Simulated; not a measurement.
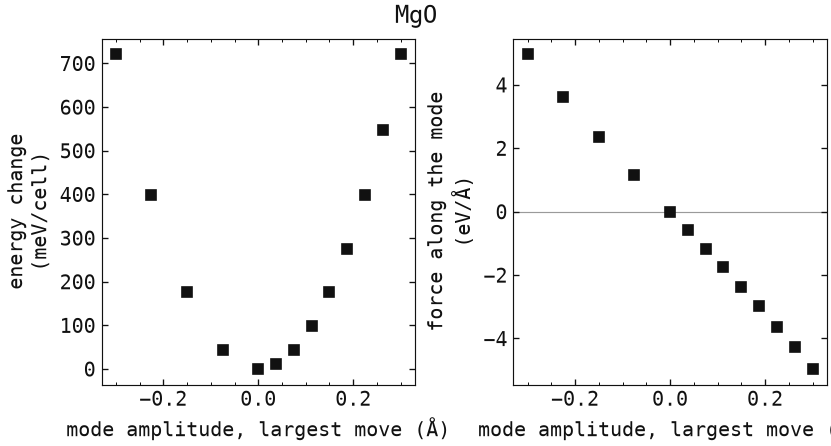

The plot gives the computed energy change and force along the mode against mode amplitude for MgO, space group Fm-3m (No. 225).

Cell as given: a = 3.020 Å, b = 3.020 Å, c = 4.270 Å, α = 90.00°, β = 90.00°, γ = 90.00°; 4 atoms.

Method: a normal mode of the cell frozen into a crystal at growing amplitude, by plane-wave density functional theory with PAW datasets, free energies less that of the undisturbed cell; scalar-relativistic. Level: PBEsol, no spin polarisation.

```csv
setting,value
wave cutoff,420 eV
k mesh,8×8×6
occupations,Gaussian
smearing width,0.05 eV
k shift,"(0, 0, 0) (mesh steps)"
start,as given
```

The points at mode amplitude −0.225, −0.075, 0.15 and 0.3 follow from computed ones by symmetry.

Tabulate the plotted points.

```csv
"mode amplitude, largest move (Å)",energy change (meV/cell),force along the mode (eV/Å)
-0.3000,720.8,4.96
-0.2250,399.3,3.62
-0.1500,175.3,2.36
-0.0750,43.5,1.16
0.0000,0.0,0.00
0.0375,10.9,-0.58
0.0750,43.5,-1.16
0.1125,98.2,-1.76
0.1500,175.3,-2.36
0.1875,275.5,-2.98
0.2250,399.3,-3.62
0.2625,547.5,-4.28
0.3000,720.8,-4.96
```

Note: reference crystal is not relaxed.

Cost: 9 of the runs behind this (PBEsol single point; inputs of 4 atoms) needed 2.6 to 3.6 s of wall time each (median 2.7 s), on 2 threads of Arm Neoverse N1. Launch command: `dft run input.yaml --threads 2 --pin off --max-ram 5120MiB --backend cpu --events-out ev --progress --plain --runs-dir out`. The hosts were shared, so the times are rough. The program was a development build.
